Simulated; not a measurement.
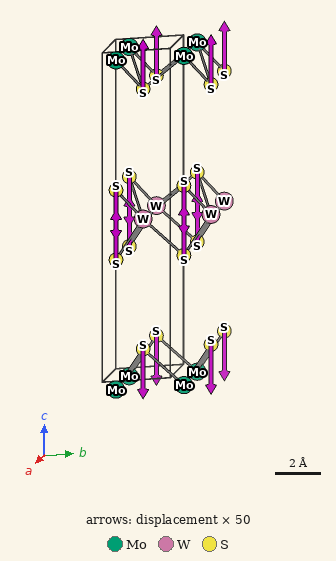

This is a relaxation of solid MoWS4 (a generated structure, set up in P-6m2). The starting structure is drawn; purple arrows show the displacements (the part carried along by the change of the cell is left out), 50 times their true length.

Style: ball-and-stick. Shown: the cell of the calculation, repeated 2 × 2 × 1 with one cell outlined, slightly off an axis.

Computed with an electronic-structure code, DFT PBE, scalar-relativistic, plane waves, PAW. Settings: plane-wave cutoff 420 eV; k-point mesh 12 × 12 × 2; occupations gaussian; smearing width 0.02 eV; no spin polarisation; cell relaxed at fixed volume; force threshold 0.01 eV/Å; at most 30 steps.

Question: Atoms of which element are displaced furthest, and by how much?

Answer: Sulfur: up to 0.046 Å, against 0.000 Å for tungsten.

Question: Describe the change and its energy.

Answer: The largest moves relative to the cell, 0.046 Å, are those of S atoms. W and Mo stay in place. The drawn cell changes at constant volume: a = b 3.218 → 3.187 Å (−0.9 %), c 14.993 → 15.282 Å (+1.9 %). Some distances before and after: W–W 3.218 → 3.187 Å, Mo–S 2.437 → 2.414 Å, S–W 2.443 → 2.420 Å. The space group stays P-6m2 (No. 187). The energy falls by 7.1 meV per atom in 3 accepted moves (4 points after the start). Largest force component: 0.49 eV/Å at the start, 0.0042 eV/Å at the end. Pressure: −3.44 GPa at the start and −0.07 GPa at the end. At 1 point the geometry stayed and the basis and grid were re-selected for the new cell (energy shift of less than 0.05 meV per atom at most each time).

Cost: the PBE fixed-volume relaxation behind this (6 atoms in its input) needed 37 s of wall time on one thread of Intel Xeon 6975P-C (Granite Rapids), with a peak memory of 0.47 GiB. The command was `dft run input.yaml --threads 1 --pin off --max-ram 2560MiB --backend cpu --events-out ev --progress --plain --runs-dir out`. The host was shared with other jobs. The program was a development build.
